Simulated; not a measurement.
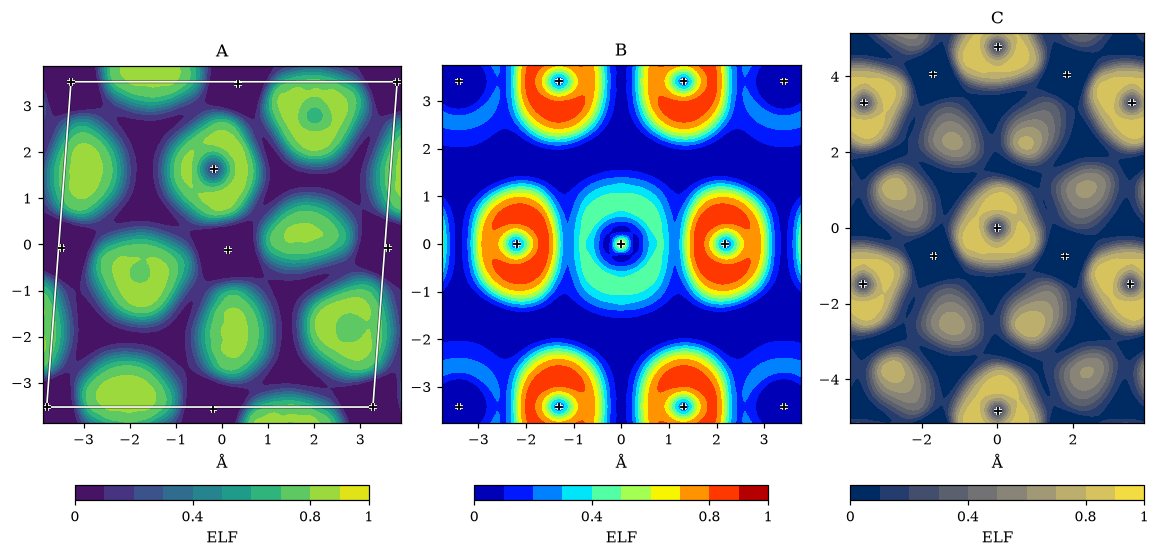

The electron localisation function of 3 systems, each on a plane through atoms (crosses mark nuclei in the plane).

Theory: DFT PBE, scalar-relativistic, plane waves, PAW.

System 1: Al₁₅ZnO₂₄ (cell charge −1, with a compensating background) (cell with a defect), the (101) plane of the calculation cell. 

```xyz
40
Lattice="-4.8086 -2.7762 4.3749 4.8086 -2.7762 4.3749 0.0000 5.5525 4.3749" Properties=species:S:1:pos:R:3 pbc="T T T"
Zn    0.0000    0.0000    1.7691
Al   -0.0066   -2.7567    6.3120
Al   -2.3841    1.3840    6.3120
Al    2.3906    1.3726    6.3120
Al    0.0000    0.0000    4.5439
Al   -0.0053   -2.7592    8.9912
Al   -2.3869    1.3842    8.9912
Al    2.3922    1.3750    8.9912
Al    0.0000    0.0000    8.5014
Al   -0.0129    2.7649    4.1383
Al    2.4009   -1.3713    4.1383
Al   -2.3880   -1.3936    4.1383
Al    0.0000    0.0000   11.1912
Al    0.0076    2.7994    6.8061
Al    2.4206   -1.4063    6.8061
Al   -2.4282   -1.3931    6.8061
O     0.9324    1.3851    7.6655
O    -3.8780    1.3975    7.6726
O    -1.4724   -2.7626    7.6366
O    -1.5360    0.0177    3.3557
O    -0.7279    1.4659    5.4775
O    -0.7456   -1.2584    9.8439
O    -2.9967   -2.6472    5.4289
O     1.6806   -2.6885    5.5014
O     0.7333   -1.5001    7.6655
O     0.7834    1.3214    3.3557
O     3.1493    2.6597    7.6726
O    -1.6563    2.6565    7.6366
O    -1.6657    0.1150    7.6655
O     3.1287    0.1061    7.6366
O     0.7526   -1.3391    3.3557
O     0.7287   -4.0572    7.6726
O     1.6334   -0.1025    5.4775
O    -3.1686   -0.1112    5.5014
O    -0.7170    1.2749    9.8439
O    -0.7942    3.9188    5.4289
O    -0.9055   -1.3633    5.4775
O     3.7909   -1.2716    5.4289
O     1.4880    2.7997    5.5014
O     1.4626   -0.0165    9.8439
```

System 2: Sn₇BiO₁₆ (cell charge −1, with a compensating background) (cell with a defect), the (001) plane of the calculation cell. 

```
CELL_PARAMETERS angstrom
-4.82719 4.82719 0.00000
-4.82719 -4.82719 0.00000
4.82719 0.00000 6.47630
ATOMIC_POSITIONS crystal
Bi 0.62500 0.12500 0.25000
Sn 0.87849 0.37849 0.75698
Sn 0.12500 0.62500 0.25000
Sn 0.37151 0.87151 0.74302
Sn 0.99969 0.99969 0.99938
Sn 0.25031 0.25031 0.50062
Sn 0.49691 0.49691 0.99382
Sn 0.75309 0.75309 0.50618
O 0.94498 0.12500 0.25000
O 0.17665 0.37233 0.74466
O 0.43333 0.62500 0.25000
O 0.68199 0.87767 0.75534
O 0.30502 0.12500 0.25000
O 0.56801 0.37233 0.74466
O 0.81667 0.62500 0.25000
O 0.07335 0.87767 0.75534
O 0.48645 0.19144 0.97290
O 0.76355 0.46854 0.52710
O 0.00195 0.69462 0.00390
O 0.24805 0.94072 0.49610
O 0.48645 0.78146 0.97290
O 0.76355 0.05856 0.52710
O 0.00195 0.30928 0.00390
O 0.24805 0.55538 0.49610
```

System 3: BaAl₁₅O₂₄ (cell charge −1, with a compensating background) (cell with a defect), the (100) plane of the calculation cell. 

```
Ba Al O
1.0
    -4.80860   -2.77625    4.37491
     4.80860   -2.77625    4.37491
     0.00000    5.55249    4.37491
Ba Al O
1 15 24
Direct
  0.10197 0.10197 0.10197
  0.64527 0.64135 0.15037
  0.64135 0.15037 0.64527
  0.15037 0.64527 0.64135
  0.34379 0.34379 0.34379
  0.84524 0.84385 0.36304
  0.84385 0.36304 0.84524
  0.36304 0.84524 0.84385
  0.64910 0.64910 0.64910
  0.15835 0.14725 0.63843
  0.14725 0.63843 0.15835
  0.63843 0.15835 0.14725
  0.85230 0.85230 0.85230
  0.35557 0.35591 0.84644
  0.35591 0.84644 0.35557
  0.84644 0.35557 0.35591
  0.40684 0.60002 0.75050
  0.91326 0.09911 0.75835
  0.89384 0.59547 0.25241
  0.41806 0.09008 0.26625
  0.41078 0.26331 0.58172
  0.90267 0.74289 0.60698
  0.84548 0.30269 0.09457
  0.40674 0.76167 0.09805
  0.60002 0.75050 0.40684
  0.09008 0.26625 0.41806
  0.09911 0.75835 0.91326
  0.59547 0.25241 0.89384
  0.75050 0.40684 0.60002
  0.25241 0.89384 0.59547
  0.26625 0.41806 0.09008
  0.75835 0.91326 0.09911
  0.26331 0.58172 0.41078
  0.76167 0.09805 0.40674
  0.74289 0.60698 0.90267
  0.30269 0.09457 0.84548
  0.58172 0.41078 0.26331
  0.09457 0.84548 0.30269
  0.09805 0.40674 0.76167
  0.60698 0.90267 0.74289
```

Which map belongs to which system?

Panel A is system 3, BaAl₁₅O₂₄: the plane holds Al and O. Al–O (1.78 Å): the ELF peaks at about 0.85 in the valence shell of O, 0.6 Å from its nucleus, and is about 0.80 at the midpoint. Panel B is system 2, Sn₇BiO₁₆: the plane holds Bi, Sn and O. Bi–O (2.18 Å): the ELF is about 0.20 at the midpoint: no shared electron pair shows on this line. Panel C is system 1, Al₁₅ZnO₂₄: the plane holds Al and O. Al–O (1.85 Å): the ELF peaks at about 0.85 in the valence shell of O, 0.7 Å from its nucleus, and is about 0.80 at the midpoint.

Cost: 3 timed runs behind this (PBE relaxation; inputs of 24 to 40 atoms) took 13 to 19 s of wall time each, on 8 threads of Arm Neoverse V1 or Arm Neoverse V2. Launch command: `dft run input.yaml --threads 8 --pin off --max-ram 16384MiB --backend cpu --events-out ev --progress --plain --runs-dir out`. The hosts were shared, so the times are rough. The program was a development build.
